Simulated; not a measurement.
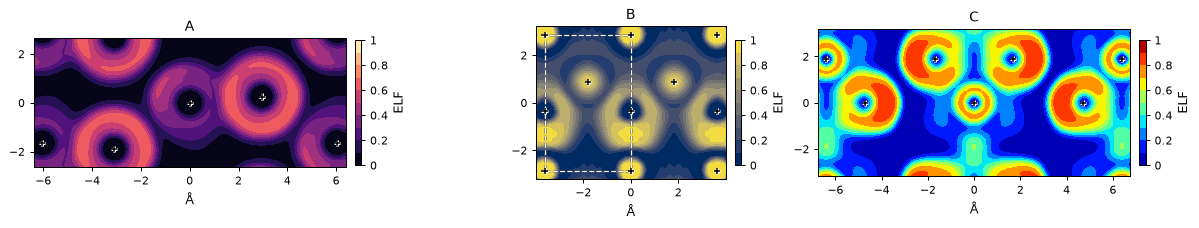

The electron localisation function of 3 systems, each on a plane through atoms (crosses mark nuclei in the plane).

These are results of DFT PBE+D3(BJ), scalar-relativistic, plane waves, PAW, not measurements.

System 1: SnTe, the (010) plane of the conventional cell. Space group Pnma; a generated structure, not necessarily the stable one.

```
Sn Te
1.0
    12.08127    0.00000    0.00000
     0.00000    4.43128    0.00000
     0.00000    0.00000    4.58420
Sn Te
4 4
Direct
  0.61602 0.75000 0.42942
  0.88398 0.25000 0.92942
  0.38398 0.25000 0.57058
  0.11602 0.75000 0.07058
  0.13959 0.25000 0.51571
  0.63959 0.25000 0.98429
  0.36041 0.75000 0.01571
  0.86041 0.75000 0.48429
```

System 2: LiFeP, the (100) plane of the conventional cell. Space group P4/nmm; a generated structure, not necessarily the stable one; computed without spin polarisation.

```cif
data_structure
_symmetry_space_group_name_H-M 'P 1'
_symmetry_Int_Tables_number 1
_cell_length_a 3.6340
_cell_length_b 3.6340
_cell_length_c 5.7219
_cell_angle_alpha 90.000
_cell_angle_beta 90.000
_cell_angle_gamma 90.000
_cell_volume 75.56
loop_
_atom_site_label
_atom_site_type_symbol
_atom_site_fract_x
_atom_site_fract_y
_atom_site_fract_z
_atom_site_occupancy
Li1 Li 0.50000 0.00000 0.65336 1
Li2 Li 0.00000 0.50000 0.34664 1
Fe1 Fe 0.00000 0.00000 0.00000 1
Fe2 Fe 0.50000 0.50000 0.00000 1
P1 P 0.50000 0.00000 0.21552 1
P2 P 0.00000 0.50000 0.78448 1
```

System 3: WSe2, the (110) plane of the conventional cell. Space group P6₃/mmc.

```xyz
6
Lattice="3.2790 0.0000 0.0000 -1.6395 2.8397 0.0000 0.0000 0.0000 12.7885" Properties=species:S:1:pos:R:3 pbc="T T T"
W     0.0000    1.8932    3.1971
W     1.6395    0.9466    9.5914
Se    0.0000    1.8932    7.9070
Se    1.6395    0.9466    1.5128
Se    0.0000    1.8932   11.2758
Se    1.6395    0.9466    4.8815
```

**Which map belongs to which system?**

Panel A is system 1, SnTe: the plane holds Sn and Te. Sn–Te (2.96 Å): the ELF peaks at about 0.70 in the valence shell of Te, 1.3 Å from its nucleus, and is about 0.60 at the midpoint. Panel B is system 2, LiFeP: the plane holds Li, Fe and P. Fe–P (2.20 Å): the ELF peaks at about 0.75 in the valence shell of P, 0.8 Å from its nucleus, and is about 0.45 at the midpoint. Panel C is system 3, WSe2: the plane holds W and Se. W–Se (2.53 Å): the ELF is about 0.55 at the midpoint.

Run times: 3 timed runs behind this (inputs of 6 to 8 atoms) took 5.9 s to 2.8 min of wall time each, on 2 to 4 threads of Intel Xeon at 2.7 GHz. Launch command of the longest: `dft run input.yaml --threads 4 --pin off --max-ram 10240MiB --backend cpu --events-out ev --progress --plain --runs-dir out`. The hosts were shared, so the times are rough. The program was a development build.
